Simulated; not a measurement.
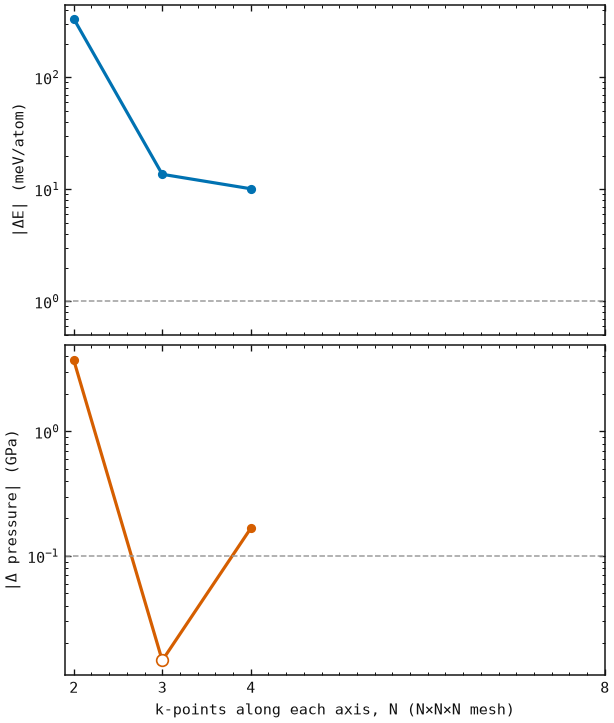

Scan of the k-point mesh.
The run: TlI (Pm-3m, 2 atoms in the cell), by DFT, PBE, PAW with the program's default frozen-core files, scalar-relativistic; cutoff 420 eV, Fermi–Dirac smearing of 0.03 eV.
ΔE is the free energy less its value at the densest setting, 8×8×8.
Dashed lines or grey bands mark the tolerance: 1 meV/atom and 0.1 GPa.
On logarithmic panels, open markers lie below the reference value and filled ones above.

Question: What is enough for the free energy to 1 meV/atom?

Answer: The free energy at the last setting but one, 4×4×4, is still more than 1 meV/atom from the densest setting's value, so the scan doesn't show it converged. It is off by 330 meV/atom at 2×2×2, 14 meV/atom at 3×3×3 and 10 meV/atom at 4×4×4 (always above it).

Question: How does the pressure behave (tolerance 0.1 GPa)?

Answer: The pressure at the last setting but one, 4×4×4, is still more than 0.1 GPa from the densest setting's value, so the scan doesn't show it converged. The closer agreement at 3×3×3 is by chance. It is off by 3.7 GPa at 2×2×2, 0.014 GPa at 3×3×3 and 0.17 GPa at 4×4×4.

Timing: 4 timed runs behind this (inputs of 2 atoms) took 2.7 to 4.7 s of wall time each, on one thread of AMD EPYC 7R43 (Zen 3). Launch command: `dft run input.yaml --threads 1 --pin off --max-ram 2048MiB --backend cpu --events-out ev --progress --plain --runs-dir out`. The hosts were shared, and the program was a development build.
